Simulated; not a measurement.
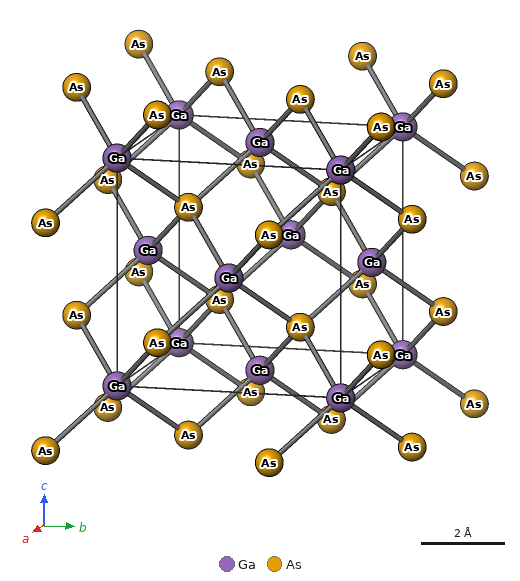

The starting point is a crystal of GaAs (set up in F-43m). Style: ball-and-stick. Shown: the conventional cell (4 times the calculation's cell), slightly off an axis. Lengths and directions refer to the drawn axes.

Computed with DFT, LDA, PAW with the program's default frozen-core files, scalar-relativistic. Set-up: plane-wave cutoff 420 eV; k-point mesh 10 × 10 × 10; occupations fermi dirac; smearing width 0.08 eV; no spin polarisation.

Change: The cell is strained by −2.0 % along b and none across it (volume −2.0 %), the atoms keeping their fractional coordinates. No relaxation follows.

**Predict the response.**

It lowers the energy by 2.2 meV per atom. Pressure: −1.9 GPa before, −0.5 GPa after. The principal stresses (compression positive) are 0.3 GPa along b and −0.9 GPa across it. All forces vanish by symmetry. Near-neighbour distances before and after: As–Ga 2.448 → 2.432 Å. The space group (tolerance 0.01 Å) goes from F-43m (No. 216) to I-4m2 (No. 119).

Drawn alike, the variant:

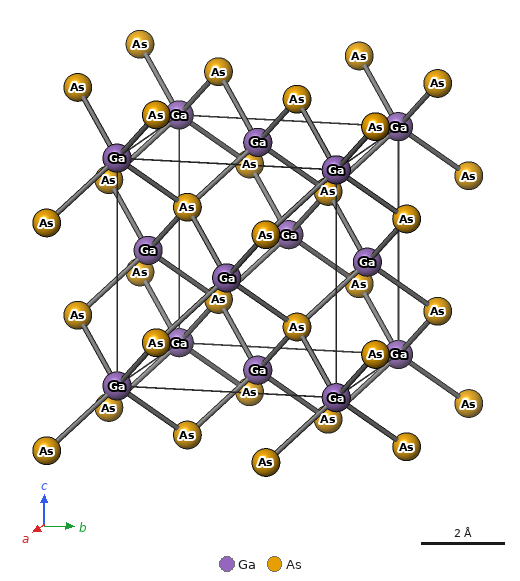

Of two timed runs behind this (inputs of 2 atoms), the shorter took 4 s of wall time and the longer 18 s, on one thread of Intel Xeon 6975P-C (Granite Rapids). Launch command: `dft run input.yaml --threads 1 --pin off --max-ram 3072MiB --backend cpu --events-out ev --progress --plain --runs-dir out`. The hosts were shared, so the times are rough. The program was a development build.
